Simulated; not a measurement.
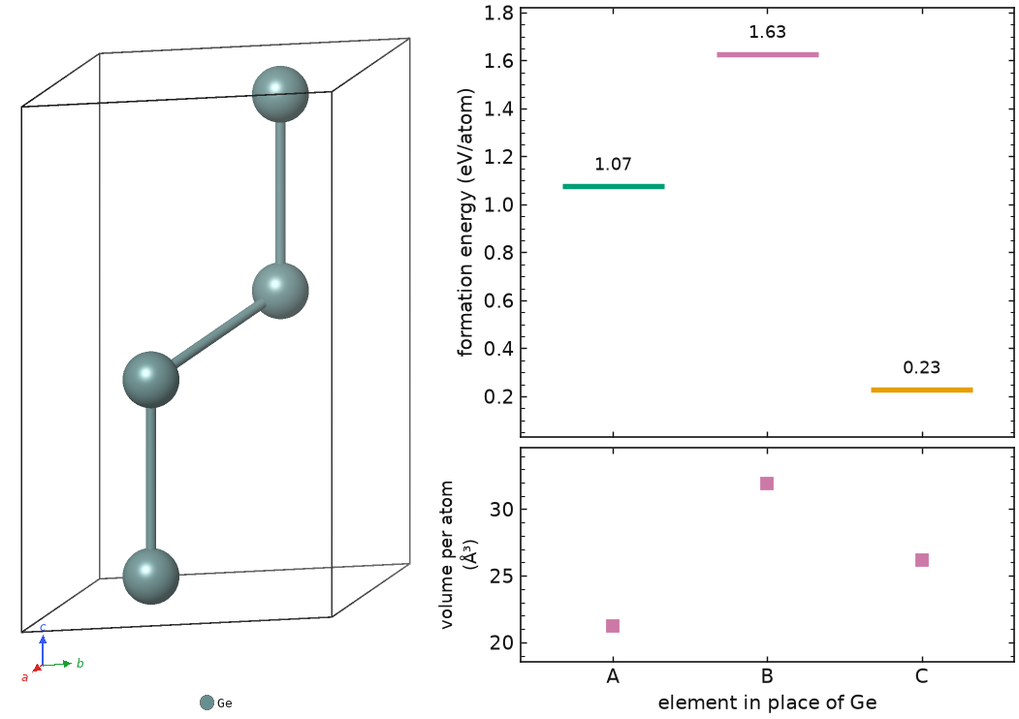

The picture above shows the formation energies of the crystals made by putting other elements on the sites of Ge, with the volume per atom below, for Ge, space group P6_3/mmc (No. 194). The labels are replaced by letters. In alphabetical order the cases are: As; Ir; Zr. The conventional cell is drawn beside the plot.

Cell as given: a = 3.996 Å, b = 3.996 Å, c = 6.603 Å, α = 90.00°, β = 90.00°, γ = 120.00°; 4 atoms.

Method: elements put in turn on all sites of one element of the given relaxed cell, each crystal relaxed again keeping its symmetry; energy over elements is per atom, over the elements' standard states; plane waves with PAW datasets, Γ-centred k mesh; energies extrapolated to zero smearing. Level: r2SCAN, no spin polarisation.

wave cutoff 500 eV.

Question: Which letter stands for which element in place of Ge?

Answer: A: Ir (1.07 eV/atom); B: Zr (1.63 eV/atom); C: As (0.23 eV/atom).

Note: structure snapped to symmetry.

Run times: 4 timed runs behind this (r2SCAN cell relaxation; inputs of 4 atoms) needed 56 s to 3 min of wall time each, on one thread of Arm Neoverse V1 or Intel Xeon 6975P-C (Granite Rapids). The hosts were shared, and the program was a development build.
